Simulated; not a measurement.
Start from this file.

```
Na Fe O
1.0
     3.01801    0.00000    0.00000
    -1.50900    2.61367    0.00000
     0.00000    0.00000   16.01116
Na Fe O
3 3 6
Direct
  0.00000 0.00000 0.00000
  0.66667 0.33333 0.33333
  0.33333 0.66667 0.66667
  0.66667 0.33333 0.83333
  0.33333 0.66667 0.16667
  0.00000 0.00000 0.50000
  0.00000 0.00000 0.76514
  0.33333 0.66667 0.90153
  0.66667 0.33333 0.09847
  0.00000 0.00000 0.23486
  0.33333 0.66667 0.43181
  0.66667 0.33333 0.56819
```

**Summarise the structure in words.**

The material is NaFeO2. Space group R-3m (No. 166), lattice rhombohedral (trigonal R). Its structure type: α-NaFeO₂ type. One cell contains 3 Na, 3 Fe, 6 O, 12 atoms in all. About every Na there are six O in a distorted octahedral arrangement at 2.35 Å. Fe sits among six O in an octahedral arrangement at 2.06 Å. The O atoms are each bonded to three Fe and three Na in a distorted octahedral arrangement (2.06 Å to Fe, 2.35 Å to Na). With all bonds counted the structure is a three-dimensional framework. Leaving out the bonds to Na, what remains is FeO2 layers parallel to (001).

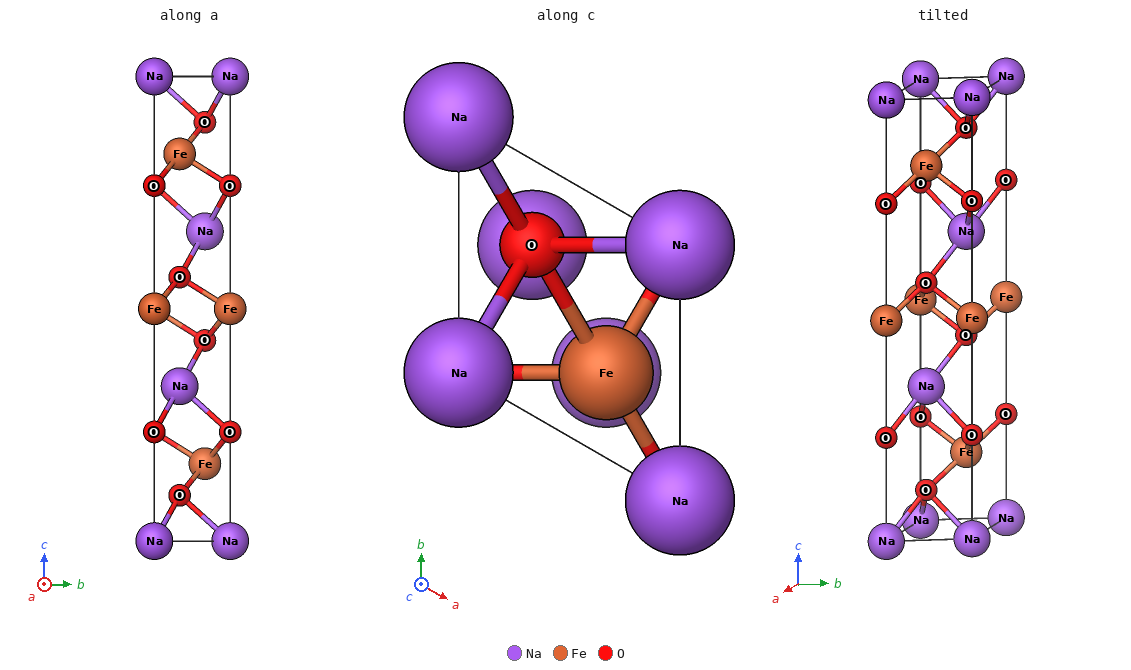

This ball-and-stick model is shown along the a axis, along the c axis and slightly off an axis. The conventional unit cell is outlined; an atom on or near a face, edge or corner is repeated at each equivalent position.

The model was built from a structure listed in the Materials Project. Earlier steps of the study may have refined or changed the cell and positions. The program was used for an electronic-structure calculation on it.

At this level of theory the cell isn't at rest (compressed, at 5 GPa), so its distances can differ from those at equilibrium, the more so the softer the solid.

Timing: the PBE single point behind this (8 atoms in its input) took 3.6 min of wall time on one thread of Arm Neoverse V1, with a peak memory of 1.8 GiB. Command: `dft run input.yaml --threads 1 --pin off --max-ram 2560MiB --backend cpu --events-out ev --progress --plain --runs-dir out`. The host was shared with other jobs. The program was a development build.
